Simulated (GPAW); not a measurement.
System: SrAsPt, space group P6_3/mmc (No. 194).

Input of the run:
```
from ase.eos import EquationOfState
from ase.io import Trajectory, read
from ase.units import GPa
from gpaw import GPAW, PW

atoms = read('POSCAR')

traj = Trajectory('eos.traj', 'w')
volumes, energies = [], []
for x in [0.94, 0.96, 0.98, 1.0, 1.02, 1.04, 1.06]:
    a = atoms.copy()
    a.set_cell(atoms.cell * x**(1 / 3), scale_atoms=True)
    calc = GPAW(mode=PW(600),
                xc='PBE',
                kpts={'size': (5, 5, 2), 'gamma': True},
                occupations={'name': 'fermi-dirac', 'width': 0.05},
                setups={'Pt': '10'},
                nbands=-21,
                convergence={'density': 1e-05, 'energy': 1e-05},
                maxiter=150,
                txt=f'eos-{x:.2f}.txt')
    a.calc = calc
    energies.append(a.get_potential_energy(force_consistent=True))
    volumes.append(a.get_volume())
    p = -a.get_stress()[:3].mean() / GPa
    calc.write(f'eos-{x:.2f}.gpw')
    traj.write(a)
    print(f'{x:.2f} {volumes[-1]:10.4f} A^3 {energies[-1]:14.6f} eV {p:9.3f} GPa', flush=True)

v0, e0, B = EquationOfState(volumes, energies, eos='birchmurnaghan').fit()
print(f'V0 = {v0:.4f} A^3, E0 = {e0:.6f} eV, B0 = {B / GPa:.2f} GPa')
```

Run as:
```bash
OMP_NUM_THREADS=1 python run.py
```

Method: PAW DFT in plane waves, on a grid or in atomic orbitals, no spin polarisation; energies at scaled volumes of the given cell, shape and fractions fixed, counted from the fit's minimum, third-order Birch-Murnaghan fit (GPAW 26.7.0). Level: PBE.

```json
{"setting": "k mesh", "value": "5×5×2"}
{"setting": "occupations", "value": "Fermi–Dirac"}
{"setting": "smearing width", "value": "0.05 eV"}
{"setting": "potentials", "value": "GPAW PAW data sets (gpaw data 1.2.1), other valence"}
{"setting": "wave cutoff", "value": "600 eV"}
{"setting": "program settings", "value": "basis pw"}
```

What does the calculation give for the energy and pressure against volume? The volume takes the values 22.29, 22.76, 23.24, 23.71, 24.19, 24.66, 25.14 Å³/atom.

A third-order Birch–Murnaghan fit gives V0 = 24.50 Å³/atom, B0 = 78.4 GPa and B′ = 4.7. The energy is 58.30 meV/atom at volume 22.29 Å³/atom and 3.85 meV/atom at 25.14 Å³/atom; the lowest computed point is at volume 24.66 Å³/atom (0.26 meV/atom), and no other minimum shows. The pressure falls from 9.03 GPa at volume 22.29 Å³/atom to −2.09 GPa at 25.14 Å³/atom, and changes sign near 24.44 Å³/atom.

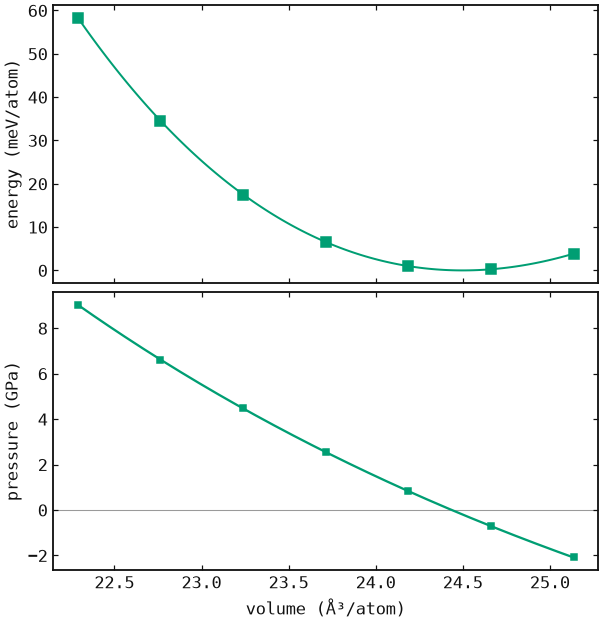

Keep in mind: coarse k mesh; spin-orbit coupling left out, heavy elements; the atomic fractions, and in a volume scan the shape, are frozen while scaling, which makes layered, chain and framework solids too stiff.

Time and hardware: the PBE equation of state behind this (6 atoms in its input) needed 7.9 min of wall time on one thread of Arm Neoverse V1. The host was shared, so the time is rough.
